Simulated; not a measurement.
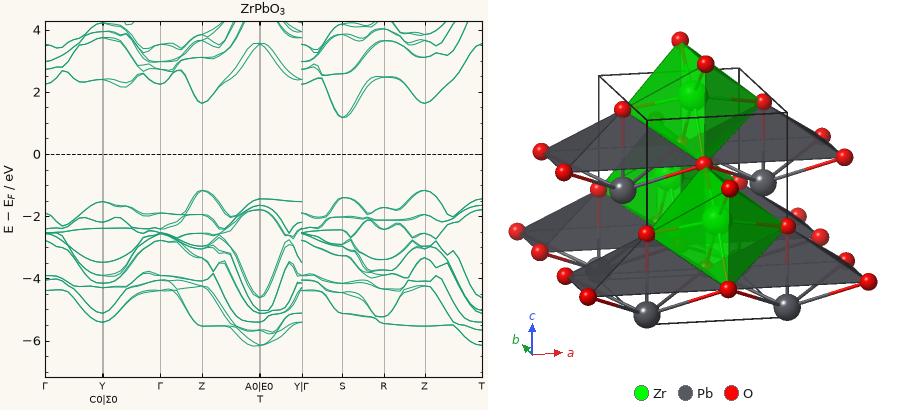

Band structure, beside the structure. Energies are counted from the Fermi level.

Calculation on ZrPbO$_{3}$, space group Amm2, 5 atoms in the cell, ZrPbO3 type.

Computed with an electronic-structure code: DFT PBEsol, spin-orbit coupling, plane waves, PAW, 6×6×6 k mesh, 420 eV cutoff, Gaussian smearing of 0.05 eV.

### What does the band structure say about the gap?

A semiconductor. The gap along this path is 2.34 eV and indirect, from the valence-band top at Z to the conduction-band bottom at S; the smallest direct gap is 2.57 eV, at S.

### How much do the top valence band and the lowest conduction band disperse along the path?

The top valence band spans 1.1 eV and the lowest conduction band 2.4 eV.

### What are the direct gaps at T, Z and Y?

The direct gaps are 4.99 eV at T, 2.80 eV at Z and 3.93 eV at Y.

Timing: the PBEsol single point with spin-orbit coupling behind this (5 atoms in its input) took 12 s on 8 threads of AMD EPYC 9R45 (Zen 5), with a peak memory of 1.3 GiB. The host was shared, so the time is rough. The program was a development build.
